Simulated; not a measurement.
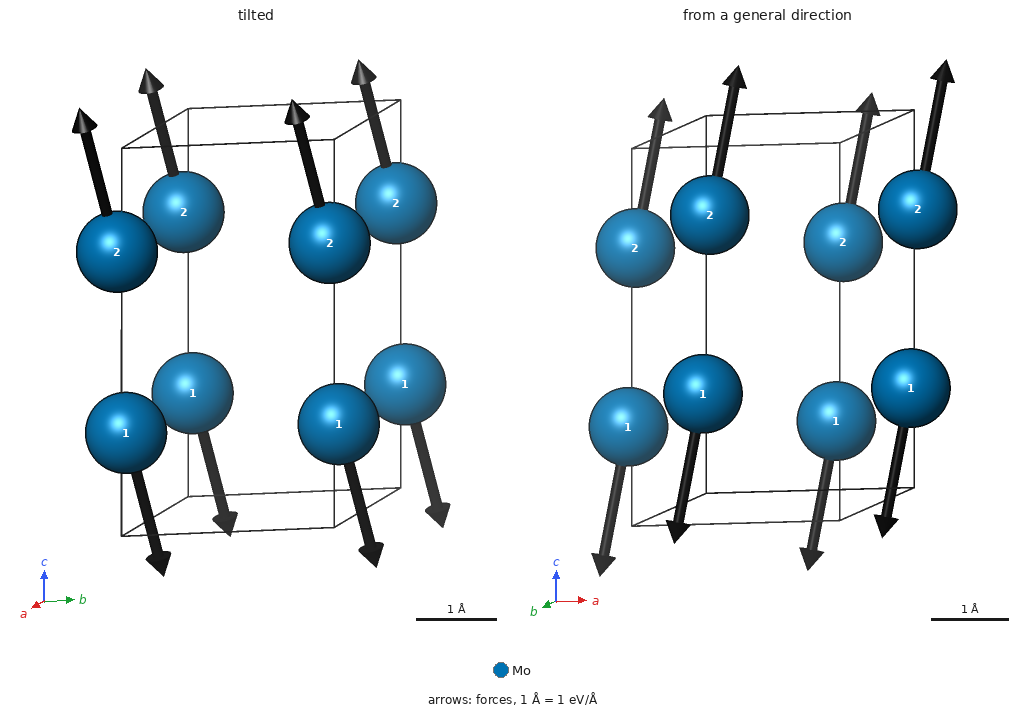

Spheres-only representation of a periodic structure, projected slightly off an axis and from a general direction. The simulation cell is drawn as a box. The arrows are the computed forces on the atoms.

System: Mo. Level of theory and settings: DFT PBEsol, scalar-relativistic, plane waves, PAW, E_cut = 420 eV, k-grid 12×12×8, Gaussian smearing of 0.15 eV, no spin polarisation.

Q: Is the structure at a minimum of the energy?

A: No. The atoms still feel forces of up to about 1.5 eV/Å, far above a usual threshold of 0.01 to 0.03 eV/Å.

Q: Which atom feels the largest force?

A: Mo1 and Mo2, about 1.5 eV/Å.

The structure was taken from a structure listed in the Materials Project. The cell was then strained or its atoms displaced on purpose. The program was used for an electronic-structure calculation on it.

Cost: the PBEsol single point behind this (2 atoms in its input) needed 2.5 s of wall time on 2 threads of AMD EPYC 9R45 (Zen 5), with a peak memory of 0.59 GiB. The host was shared, and the program was a development build.
